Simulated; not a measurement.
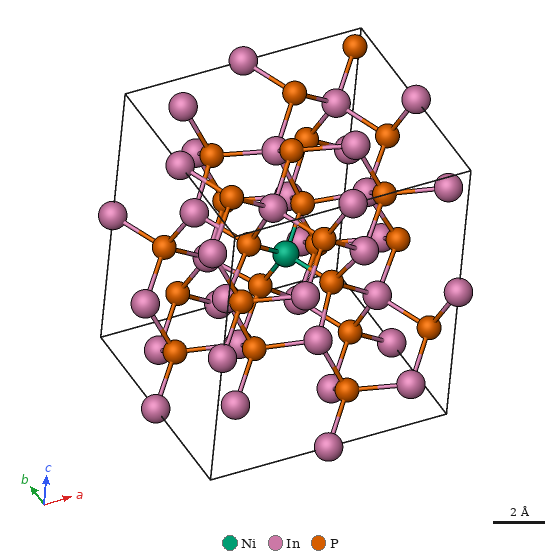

Ball-and-stick drawing of the structure, looking from a general direction. Lines trace the edges of the supercell. The host is InP, in a cell of 48 sites, and the cell carries a charge of -1.

Spot the defect.

Answer. Nickel on an indium site (a substitutional impurity). It is bonded to four P in a tetrahedral arrangement at about 2.3 Å.

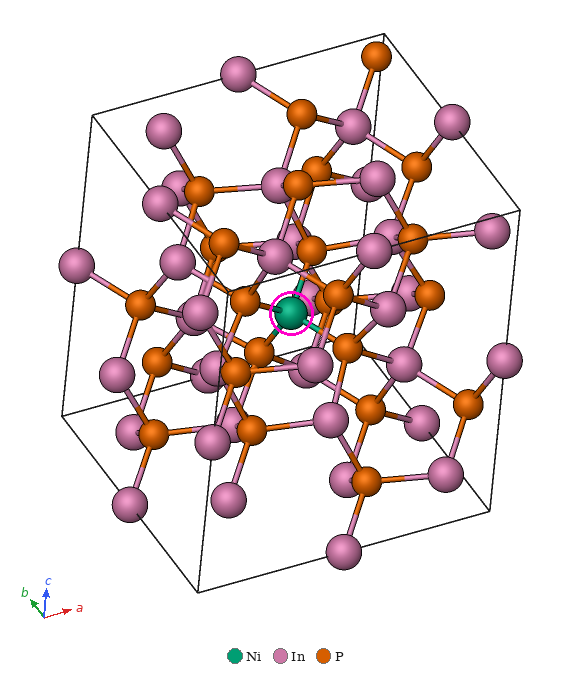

The same cell with a ring at the defect's site.

The structure was taken from a structure listed in the Materials Project, repeated into a supercell with a point defect put in. Earlier steps of the study may have refined or changed the cell and positions. It was set up as input for a calculation with the program.
